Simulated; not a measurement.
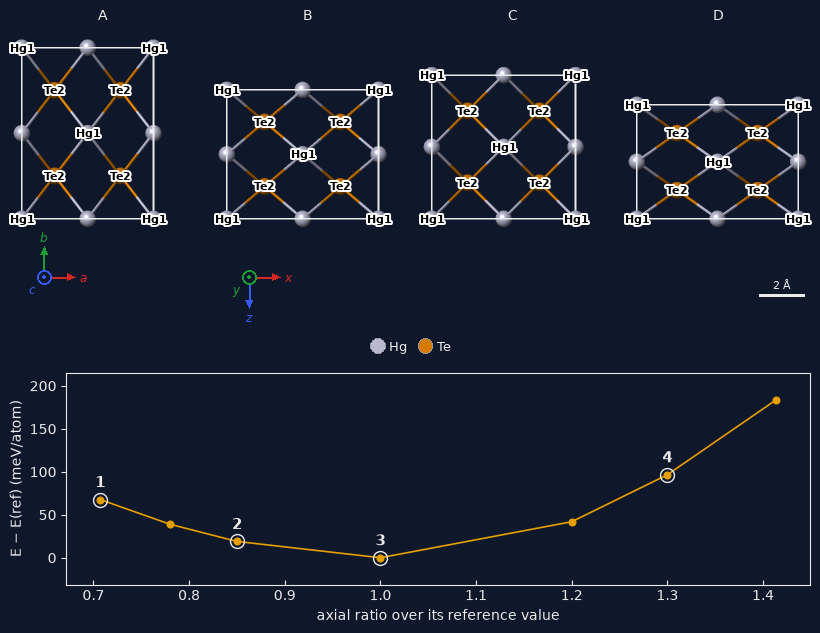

A crystal of HgTe (F-43m): the ratio of the cell's length along z to its lengths across, counted as 1 for the reference, is changed at fixed volume (a tetragonal or Bain path), with the atoms kept at their fractional coordinates. x, y and z are the Cartesian axes of the input. The frames are shuffled; the numbered points of the plot belong to them. The picture is a ball-and-stick view of the conventional cell (4 times the calculation's cell), seen along the c axis. Lengths and directions refer to the drawn axes.

Computed with an electronic-structure code, DFT r2SCAN, scalar-relativistic, plane waves, PAW. (plane-wave cutoff 500 eV; k-point mesh 14 × 14 × 14; occupations gaussian; smearing width 0.15 eV; no spin polarisation). Energies (free energies at the smearing named) are counted from the cell as listed in its source, which wasn't relaxed.

Match the frames to the points.

Point 1 is frame D (the relative ratio 0.707, 67.7 meV/atom); 2 is frame B (the relative ratio 0.85, 19.0 meV/atom); 3 is frame C (the relative ratio 1.00, 0.0 meV/atom); 4 is frame A (the relative ratio 1.30, 96.6 meV/atom). The lowest computed point lies at the relative ratio 1.00 (0.0 meV/atom). The unrelaxed reference is under a pressure of 2.7 GPa. The distortion takes the space group from F-43m to I-4m2. At the relative ratio 1.414 the cell of the drawing goes a 6.447 → 5.744 Å, b 6.447 → 8.122 Å, c 6.447 → 5.744 Å.

Cost: 7 of the runs behind this (r2SCAN single point; inputs of 2 atoms) took 61 s to 2.1 min of wall time each (median 1.9 min), on one thread of Intel Xeon at 2.5 GHz (Skylake/Cascade Lake). Launch command: `dft run input.yaml --threads 1 --pin off --max-ram 2560MiB --backend cpu --events-out ev --progress --plain --runs-dir out`. The hosts were shared with other jobs. The program was a development build.
